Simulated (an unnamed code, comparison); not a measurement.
System: Ir₂P (cubic anti-fluorite (CaF2-type)), space group Fm-3m (No. 225).

Computed with the unnamed code: density functional and related methods for the ideal system with static nuclei, beside a published experiment.

measurement temperature 300 K.

The measurement: X-ray diffraction refinement; high-pressure synthesised powder.

Settings: LDA: 420 eV, k mesh 14×14×14, own relaxed cell; PBEsol: 420 eV, k mesh 16×16×16, own relaxed cell; r2SCAN: 500 eV, k mesh 14×14×14, own relaxed cell.

Describe the result: the distance Ir–Ir by several levels of theory beside the measured value. The cases: LDA; PBEsol; r2SCAN.

The measured value is 2.77 Å. About equally near: PBEsol; r2SCAN. From nearest to farthest: PBEsol 2.767 (−0.1 %); r2SCAN 2.774 (+0.2 %); LDA 2.753 (−0.6 %) (values in Å). All levels that don't agree with it within its uncertainty lie below the measurement.

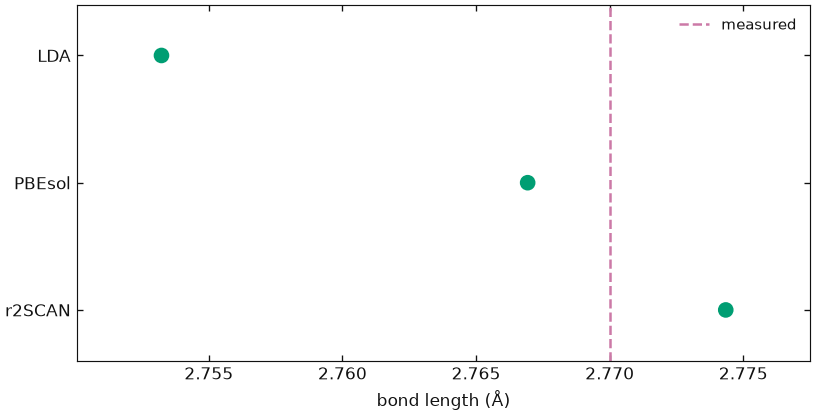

Note: about the measurement and the calculation: same nearest Ir–Ir distance in the same phase; measured at 300 K, computed static.

Notes kept with the whole set of runs made for this paper; some concern runs or levels that aren't shown here:
- Cells, moduli and phonons were computed without spin-orbit coupling.
- The crystal is metallic or has a gap under 0.25 eV in these runs, so it is treated with smearing and without the long-range dipole term; phonons and elastic constants depend on mesh and smearing, which were not converged separately.
- The levels differ in their occupations: smearing of 0.15 eV for LDA, PBEsol, r2SCAN; smearing of 0.1 eV for PBEsol, r2SCAN.
- A check of the database entry that serves as start cell says: 0.1 to 0.3 % short, probably kX units; entry of 1963. It is no reference to that extent; relaxed levels don't depend on it.
- No plain PBE (with or without D3, U or spin-orbit coupling) level is shown for this crystal: those runs are withheld from this collection, and values built on them are left out with them.
- A PBEsol run 'phonons by linear response' ended as crashed; a repeat with other settings finished and is the one used.

Wall times with 3 atoms in the input, where recorded: LDA cell relaxation, 11 s on one thread; PBEsol cell relaxation, 13 s on 2 threads; r2SCAN cell relaxation, 18 s on 2 threads; LDA elastic-constant run, 80 s on one thread; PBEsol elastic-constant run, 2.1 min on one thread; r2SCAN elastic-constant run, 2.5 min on 2 threads. They ran on various Arm Neoverse and Intel Xeon processors (where recorded). Launch command of the longest: `dft run input.yaml --threads 2 --pin off --max-ram 5120MiB --backend cpu --events-out ev --progress --plain --runs-dir out`. Each time covers all that its run computed. Some hosts were shared, and the unnamed code was a development build.
